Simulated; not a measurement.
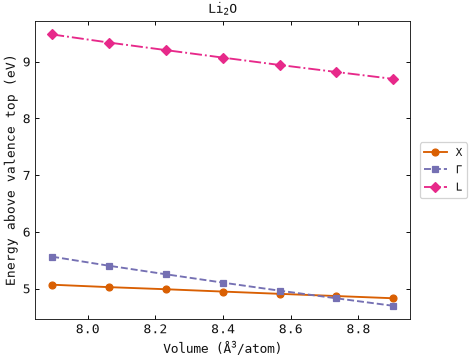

Lowest conduction level at each named k point, counted from the valence-band top at Γ.

System: antifluorite-type Li2O, space group Fm-3m (No. 225), 3 atoms in the primitive cell. The cell is scaled uniformly. PBE, built-in PAW, no spin polarisation, no spin-orbit coupling, 10×10×10 k mesh, 420 eV cutoff, Fermi-Dirac smearing of 0.05 eV.

**How does each level move from 7.89 Å³/atom to 8.90 Å³/atom?**

X falls by 0.24 eV, Γ falls by 0.86 eV and L falls by 0.78 eV.

**What are the deformation potentials dE/d ln V?**

Straight lines against ln V have slopes of −2.0 eV at X, −7.2 eV at Γ and −6.5 eV at L.

**Does the lowest of these conduction levels change place?**

Going by straight lines between the points, the lowest is the one at X up to about 8.66 Å³/atom and the one at Γ beyond. With the valence top at Γ, the lowest of these transitions turns from indirect to direct near 8.66 Å³/atom.

The values:
| volume | X (eV) | Γ (eV) | L (eV) |
| --- | --- | --- | --- |
| 7.89 Å³/atom | 5.07 | 5.56 | 9.48 |
| 8.06 Å³/atom | 5.03 | 5.40 | 9.34 |
| 8.23 Å³/atom | 4.99 | 5.25 | 9.20 |
| 8.40 Å³/atom | 4.95 | 5.11 | 9.07 |
| 8.57 Å³/atom | 4.91 | 4.96 | 8.94 |
| 8.73 Å³/atom | 4.87 | 4.83 | 8.82 |
| 8.90 Å³/atom | 4.83 | 4.70 | 8.70 |

LDA, GGA and most meta-GGA functionals understate gaps. The cell comes from a database of computed structures, and whether it is the stable form of this composition wasn't checked.

Cost: 7 timed runs behind this (PBE single point; inputs of 3 atoms) took 0.34 to 2.3 s of wall time each (median 1.6 s), on 1 to 2 threads of Intel Xeon 6975P-C (Granite Rapids) or Intel Xeon at 2.3 GHz. Launch command of the longest: `dft run input.yaml --threads 1 --pin off --max-ram 3584MiB --backend cpu --events-out ev --progress --plain --runs-dir out`. The hosts were shared with other jobs. The program was a development build.
